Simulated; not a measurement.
System: ZnSe (space group F-43m).

Method: plane-wave DFT, no spin polarisation; energies at scaled volumes of the given cell, shape and fractions fixed, counted from the fit's minimum, third-order Birch-Murnaghan fit. All runs: no spin polarisation.

occupations Fermi–Dirac; smearing width 0.05 eV; potentials built-in PAW.

Settings that differ: r2SCANh: density cutoff 2000 eV, wave cutoff 500 eV, k mesh 4×4×4; PBE: density cutoff 1680 eV, wave cutoff 420 eV, k mesh 8×8×8.

What does the calculation give for the pressure against volume, with one curve for each functional? The cases: r2SCANh; PBE.

The fitted equilibrium volumes, smallest first, are r2SCANh 22.817, PBE 23.552 Å³/atom. The fitted bulk moduli, smallest first, are PBE 56.7, r2SCANh 66.0 GPa. For r2SCANh, the pressure falls from 4.91 GPa at volume 21.39 Å³/atom to −3.25 GPa at 24.12 Å³/atom, and changes sign near 22.82 Å³/atom. For PBE, the pressure falls from 6.78 GPa at volume 21.39 Å³/atom to −1.28 GPa at 24.12 Å³/atom, and changes sign near 23.56 Å³/atom.

r2SCANh:
```json
{"volume (Å³/atom)": "21.39", "pressure (GPa)": "4.91"}
{"volume (Å³/atom)": "21.85", "pressure (GPa)": "3.16"}
{"volume (Å³/atom)": "22.30", "pressure (GPa)": "1.59"}
{"volume (Å³/atom)": "22.76", "pressure (GPa)": "0.18"}
{"volume (Å³/atom)": "23.21", "pressure (GPa)": "-1.09"}
{"volume (Å³/atom)": "23.67", "pressure (GPa)": "-2.23"}
{"volume (Å³/atom)": "24.12", "pressure (GPa)": "-3.25"}
```

PBE:
```json
{"volume (Å³/atom)": "21.39", "pressure (GPa)": "6.78"}
{"volume (Å³/atom)": "21.85", "pressure (GPa)": "5.05"}
{"volume (Å³/atom)": "22.30", "pressure (GPa)": "3.50"}
{"volume (Å³/atom)": "22.76", "pressure (GPa)": "2.10"}
{"volume (Å³/atom)": "23.21", "pressure (GPa)": "0.85"}
{"volume (Å³/atom)": "23.67", "pressure (GPa)": "-0.27"}
{"volume (Å³/atom)": "24.12", "pressure (GPa)": "-1.28"}
```

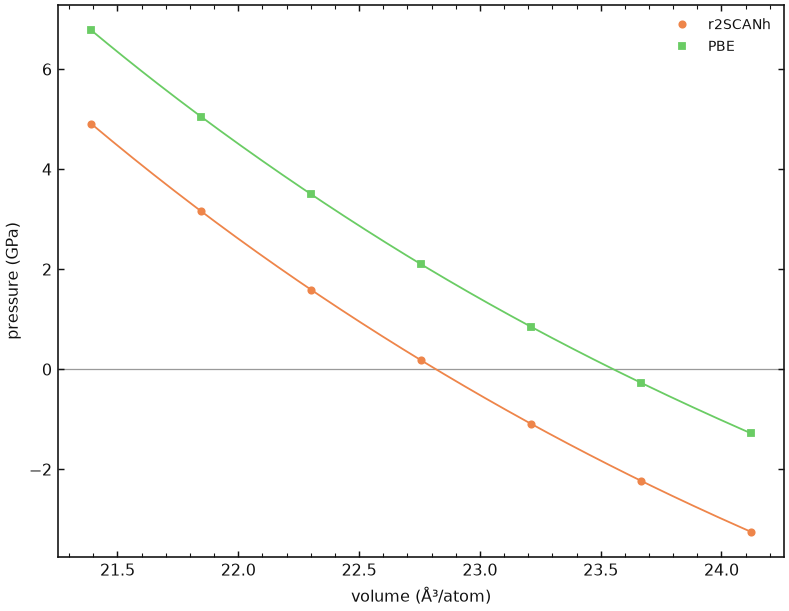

Note: coarse k mesh (r2SCANh).

Wall times with 2 atoms in the input: PBE single point (7 runs), 1.9 to 5.5 s each on one thread; r2SCANh single point (7 runs), 11 to 14 s each on 2 threads; PBE equation of state, 22 s on one thread; r2SCANh equation of state, 85 s on 2 threads. They ran on Arm Neoverse V1 or Intel Xeon at 2.3 GHz. Each time covers all that its run computed. The hosts were shared, so the times are rough. The program was a development build.
